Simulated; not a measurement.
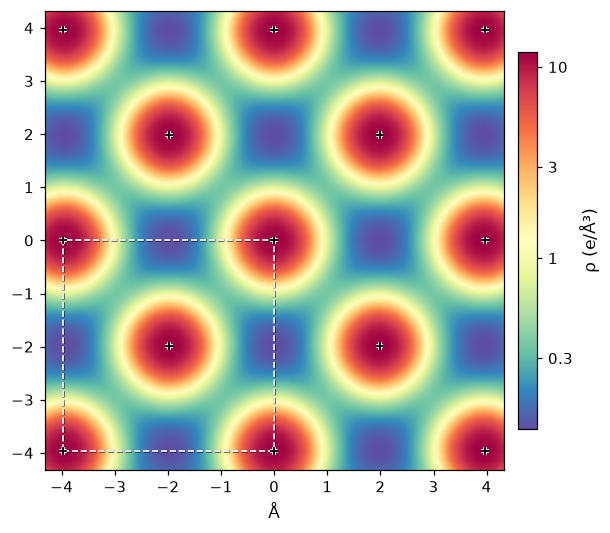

The valence electron density on a plane through atoms (crosses mark nuclei in the plane).

The calculation used an electronic-structure code, DFT PBE, scalar-relativistic, plane waves, PAW.

Candidates:
A. Sr4Ti3O10, a = 3.94 Å, b = 3.94 Å, c = 28.33 Å, α = 90.00°, β = 90.00°, γ = 90.00°. Space group I4/mmm; a cell that goes back to a database of computed crystals (as listed there, or changed since), not necessarily the ambient phase; computed without spin polarisation.
B. Pt, a = 3.97 Å, b = 3.97 Å, c = 3.97 Å, α = 90.00°, β = 90.00°, γ = 90.00°. Space group Fm-3m.
C. Sb2O3, a = 8.18 Å, b = 8.18 Å, c = 8.18 Å, α = 60.00°, β = 60.00°, γ = 60.00°. Space group Fd-3m.

**Which system is this?**

Candidate B: Pt on the (010) plane of the conventional cell, which holds Pt. Pt–Pt (2.81 Å): the density is about 0.35 e/Å³ at the midpoint.

Run times: 3 timed runs behind this (PBE cell relaxation) needed 4.9 s to 2.4 min of wall time each, on 2 to 8 threads of Arm Neoverse V1 or Intel Xeon Platinum 8375C (Ice Lake). The hosts were shared, and the program was a development build.
